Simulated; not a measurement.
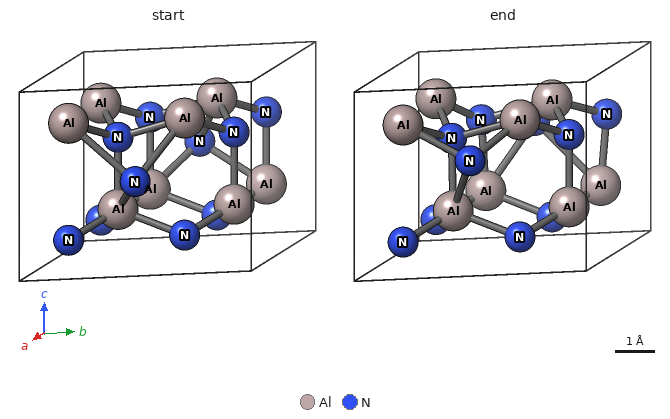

The structure of a defect cell of composition Al$_{8}$N$_{9}$ (coarse preliminary run) before (left) and after (right) a relaxation, at one scale.

Style: ball-and-stick. Shown: the cell of the calculation, reduced to other axes (origin shifted), slightly off an axis. Lengths and directions refer to the drawn axes.

Case: N interstitial, charge +0, atoms relaxed at the host's cell.

Computed with DFT PBE, scalar-relativistic, plane waves, PAW. Settings: plane-wave cutoff 420 eV; k-point mesh 1 × 1 × 1; occupations gaussian; smearing width 0.01 eV; collinear spin; atoms relaxed in a fixed cell; force threshold 0.025 eV/Å; at most 45 steps.

Q: What changed between the two?

A: Over 6 geometry steps the energy falls by 1.400 eV per cell of the calculation. Largest force component: 2.5 eV/Å at the start, 0.0035 eV/Å at the end. The largest move is that of an N atom, 0.55 Å along +c. Largest moves by element: N 0.55 Å, Al 0.12 Å. The cell stays as it was. Among the contacts that change: Al–N 2.090 → 2.425 Å, Al–N 2.323 → 2.013 Å, Al–N 1.915 → 1.811 Å, Al–N 1.902 → 1.982 Å. Among the angles between lasting bonds that change: Al–N–Al 84.7° → 103.1°, N–Al–N 128.9° → 115.3°, N–Al–N 122.9° → 135.8°. The run took 4.8 s on 4 threads of Arm Neoverse V2, on a shared host, peak memory 0.2 GiB.

Limits of the set-up: the k-point mesh may be coarse for a cell with partly filled bands; the periodic images lie only 5.0 Å apart, so the values are limited by the cell's size.
